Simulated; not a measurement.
```
CELL_PARAMETERS angstrom
4.21331 0.00000 0.00000
-2.10665 3.64883 0.00000
0.00000 0.00000 23.39382
ATOMIC_POSITIONS crystal
Ba 0.66667 0.33333 0.10188
Ba 0.33333 0.66667 0.43521
Ba 0.00000 0.00000 0.76854
Ba 0.00000 0.00000 0.23146
Ba 0.66667 0.33333 0.56479
Ba 0.33333 0.66667 0.89812
Cl 0.00000 0.00000 0.00000
Cl 0.66667 0.33333 0.33333
Cl 0.33333 0.66667 0.66667
N 0.33333 0.66667 0.16667
N 0.00000 0.00000 0.50000
N 0.66667 0.33333 0.83333
```

Space group R-3m; a cell that goes back to a database of computed crystals (as listed there, or changed since), not necessarily the ambient phase; not relaxed (largest force 0.3 eV/Å); computed pressure about −2 GPa in this cell.

Theory: Kohn-Sham DFT of a periodic cell, PBE, built-in PAW.

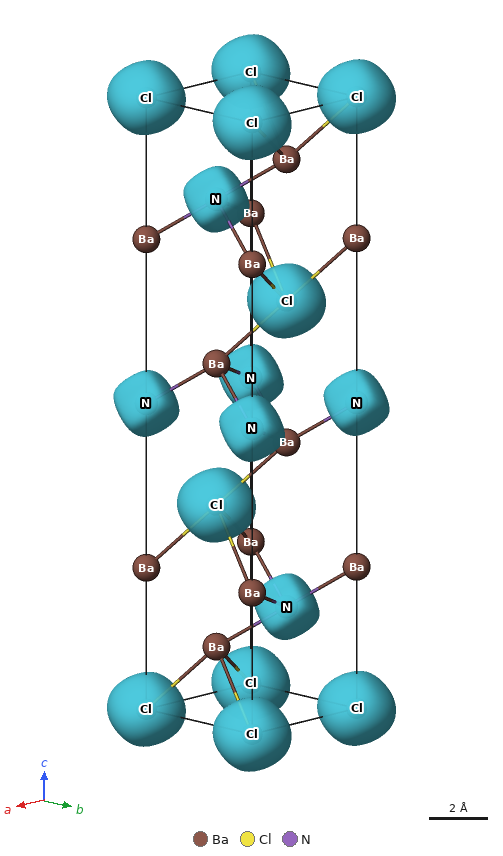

Ba2NCl. Isosurface of the ELF at 0.65 (cyan), seen at an oblique angle. Only the valence region is drawn (cores and ρ < 0.01 e/Å³ removed). Sticks mark near contacts.

In a PAW calculation such maps are meaningful between the atoms, not at the nuclei.

Question: Where are the electrons localised?

Answer: The surface consists of three regions wrapped around Cl (the valence shell of each) and three regions wrapped around N (the valence shell of each), counted in one cell of 12 atoms. Regions shared between cells count once. Along the contacts the grid gives the following. Ba–N (2.87 Å): the ELF is about 0.15 at the midpoint; a closed-shell, largely ionic contact. Ba–Cl (3.41 Å): the ELF is about 0.05 at the midpoint (a closed-shell, largely ionic contact).

Question: Does the calculation give a band gap?

Answer: It is gapped, with a Kohn–Sham gap of 1.2 eV at the computed k-points, an upper bound to the gap of this method.

The PBE single point behind this (4 atoms in its input) needed 7.7 s of wall time on 2 threads of Intel Xeon at 2.7 GHz, with a peak memory of 0.49 GiB. Launch command: `dft run input.yaml --threads 2 --pin off --max-ram 5120MiB --backend cpu --events-out ev --progress --plain --runs-dir out`. The host was shared with other jobs. The program was a development build.
